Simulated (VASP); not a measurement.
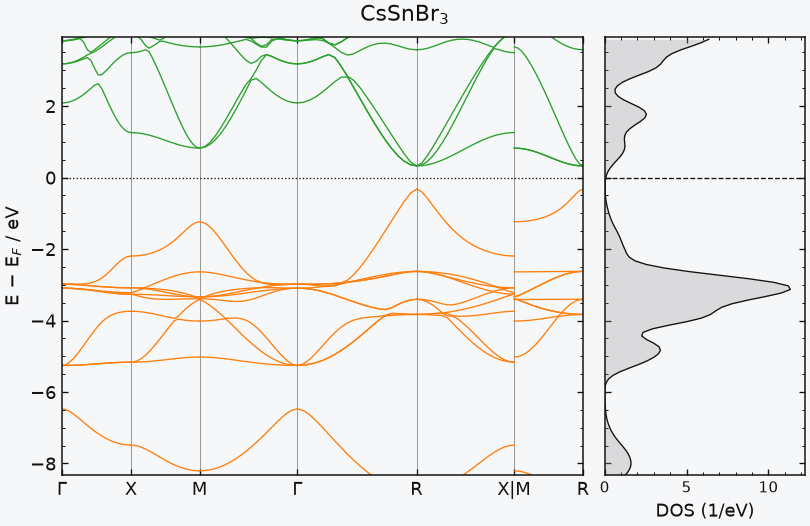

Band structure and density of states. Energies are counted from the Fermi level, put mid-gap where there is a gap. The DOS curve is built from the levels of the k mesh with Gaussians 0.55 eV wide, which also blur the band edges; ripples of that width can come from the mesh.

Q: Which Bravais lattice do the labels of the path belong to?

A: A simple cubic lattice: the path Γ–X–M–Γ–R–X|M–R runs through the special points of its Brillouin zone.

System: cubic perovskite-type CsSnBr₃, space group Pm-3m (No. 221), 5 atoms in the cell.

```cif
data_structure
_symmetry_space_group_name_H-M 'Pm-3m'
_symmetry_Int_Tables_number 221
_cell_length_a 5.8953
_cell_length_b 5.8953
_cell_length_c 5.8953
_cell_angle_alpha 90.000
_cell_angle_beta 90.000
_cell_angle_gamma 90.000
_cell_volume 204.89
loop_
_atom_site_label
_atom_site_type_symbol
_atom_site_symmetry_multiplicity
_atom_site_Wyckoff_symbol
_atom_site_fract_x
_atom_site_fract_y
_atom_site_fract_z
_atom_site_occupancy
Cs1 Cs 1 a 0.00000 0.00000 0.00000 1
Sn1 Sn 1 b 0.50000 0.50000 0.50000 1
Br1 Br 3 c 0.50000 0.00000 0.50000 1
```

Level of theory: PBE, VASP PAW PBE potentials, release 64 (Cs_sv, Sn_d, Br), no spin polarisation, no spin-orbit coupling, 6×6×6 k mesh, 520 eV cutoff; code VASP 6.6.1.

Q: Read off the fundamental gap and say whether it is direct.

A: The bands leave a gap. The gap along this path is 0.65 eV and direct: both edges lie at R.

Q: Where is the tallest peak of the filled states in the window?

A: Within the window shown, the tallest peak of the filled states lies 2.8 eV under the valence-band top, at about 11 states per eV and cell.

Q: What are the direct gaps at Γ, X and M?

A: The direct gaps are 5.07 eV at Γ, 3.45 eV at X and 2.06 eV at M.

Spin-orbit coupling is left out, which matters for Sn and Br. LDA, GGA and most meta-GGA functionals understate gaps. The cell was derived from a database entry in an earlier step, so it needn't be the measured one.

Cost: the PBE band structure behind this (5 atoms in its input) needed 4.3 min of wall time on one MPI rank of Intel Xeon 6975P-C (Granite Rapids). Command: `mpirun -np 1 vasp_std > vasp.out`. The host was shared with other jobs.
